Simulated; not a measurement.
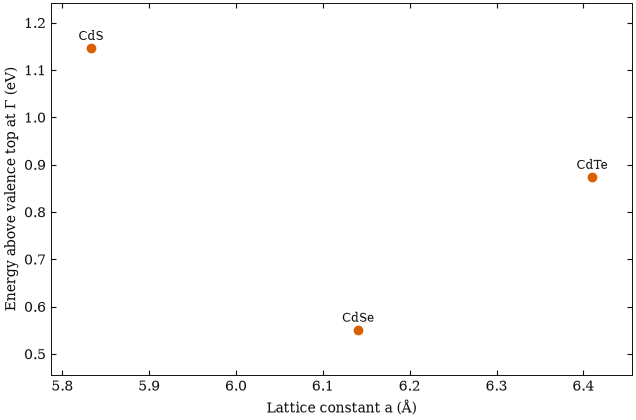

Lowest conduction level at Γ, counted from the valence-band top at Γ, for three zincblende crystals against the lattice constant, each in its database cell. All by the program with PBE, without spin-orbit coupling, no moments; potentials: built-in PAW.

Q: How does the value at Γ change from S to Te?

A: CdS 1.15, CdSe 0.55 and CdTe 0.87 eV: it doesn't move in one direction down the group.

| compound | a (Å) | k mesh | Γ (eV) |
| --- | --- | --- | --- |
| CdS | 5.833 | 8×8×8 | 1.15 |
| CdSe | 6.141 | 8×8×8 | 0.55 |
| CdTe | 6.410 | 7×7×7 | 0.87 |

LDA, GGA and most meta-GGA functionals understate gaps. Spin-orbit coupling is left out, which matters for Te and Se. The usual form of CdS is wurtzite, though both occur. The usual form of CdSe is wurtzite, though both occur. The cells aren't all at rest for this functional, so they lie at different pressures.

Timing: 3 timed runs behind this (PBE single point; inputs of 2 atoms) needed 1.4 to 3.2 s of wall time each, on one thread of Intel Xeon at 2.3 GHz. The hosts were shared, and the program was a development build.
